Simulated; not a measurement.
Consider SnO.

```
Sn O
1.0
     0.00000   -4.93646    0.00000
     0.00000    0.00000   -3.80668
    11.42790    0.00000    0.00000
Sn O
6 6
Cartesian
  0.0000 -3.7894 -2.3792
  3.8093 -3.7894 -2.3792
  7.6186 -3.7894 -2.3792
  1.9047 -1.1471 -0.4758
  5.7139 -1.1471 -0.4758
  9.5232 -1.1471 -0.4758
  0.0000 -0.0006 -0.4758
  3.8093 -0.0006 -0.4758
  7.6186 -0.0006 -0.4758
  1.9047 -4.9358 -2.3792
  5.7139 -4.9358 -2.3792
  9.5232 -4.9358 -2.3792
```

Space group P4/nmm (the run itself found Pmmn); a cell that goes back to a database of computed crystals (as listed there, or changed since), not necessarily the ambient phase.

All numbers below come from DFT r2SCAN, scalar-relativistic, plane waves, PAW.

**Predict the valence pseudo-density and electron localisation function between the atoms.**

Sn–O (2.22 Å): ρ is about 0.46 e/Å³ halfway; the ELF peaks at about 0.85 in the valence shell of O, 0.6 Å from its nucleus, and is about 0.20 at the midpoint: no shared electron pair shows on this line.

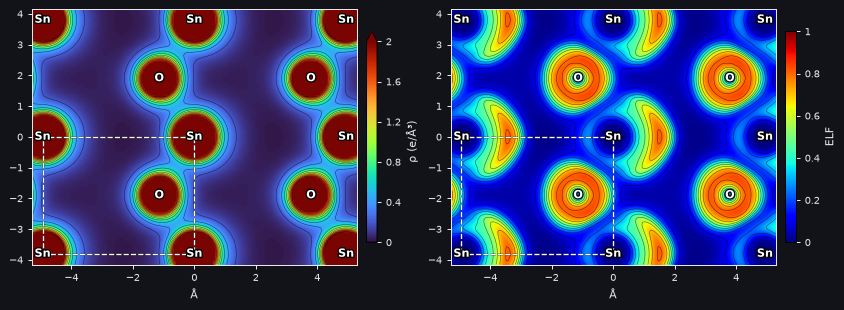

Computed valence pseudo-density and electron localisation function on the (001) plane of the calculation cell, in this order. 

The density is the valence pseudo-density of a PAW calculation; it isn't the true density close to the nuclei.

The r2SCAN single point behind this (12 atoms in its input) took 13 s (wall time) on 2 threads of AMD EPYC 9R45 (Zen 5), with a peak memory of 1.2 GiB. The command was `dft run input.yaml --threads 2 --pin off --max-ram 5120MiB --backend cpu --events-out ev --progress --plain --runs-dir out`. The host was shared, and the program was a development build.
